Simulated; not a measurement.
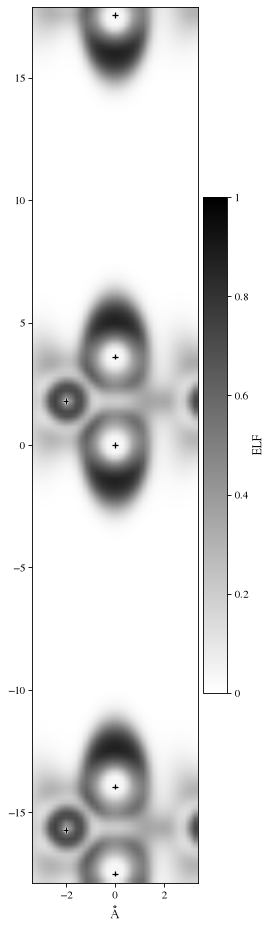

The electron localisation function on a plane through atoms (crosses mark nuclei in the plane).

All numbers below come from DFT PBEsol, scalar-relativistic, plane waves, PAW.

Candidates:
A. Te$_{2}$Mo, a = 3.49 Å, b = 6.05 Å, c = 35.05 Å, α = 90.00°, β = 90.00°, γ = 90.00°. Space group C2; a point of a scan over the structure, not its minimum; a cell that goes back to a database of computed crystals (as listed there, or changed since), not necessarily the ambient phase; not relaxed (largest force 0.5 eV/Å); computed without spin polarisation; PAW files of the earlier set (soft_1).
B. Hf$_{3}$N$_{4}$ (slab), a = 3.18 Å, b = 3.18 Å, c = 21.55 Å, α = 90.00°, β = 90.00°, γ = 90.00°. A point of a scan over the structure, not its minimum; not relaxed (largest force 1.3 eV/Å); PAW files of the earlier set (soft_1); spin-polarised.

> Which system is this?

Candidate A: Te$_{2}$Mo on the (100) plane of the conventional cell, which holds Te and Mo. Te–Mo (2.69 Å): the ELF is about 0.55 at the midpoint.

Run times: of two timed runs behind this (PBEsol single point; inputs of 6 to 7 atoms), the shorter took 48 s of wall time and the longer 2.2 min, on 1 to 2 threads of Intel Xeon at 2.5 GHz (Skylake/Cascade Lake). The hosts were shared, so the times are rough. The program was a development build.
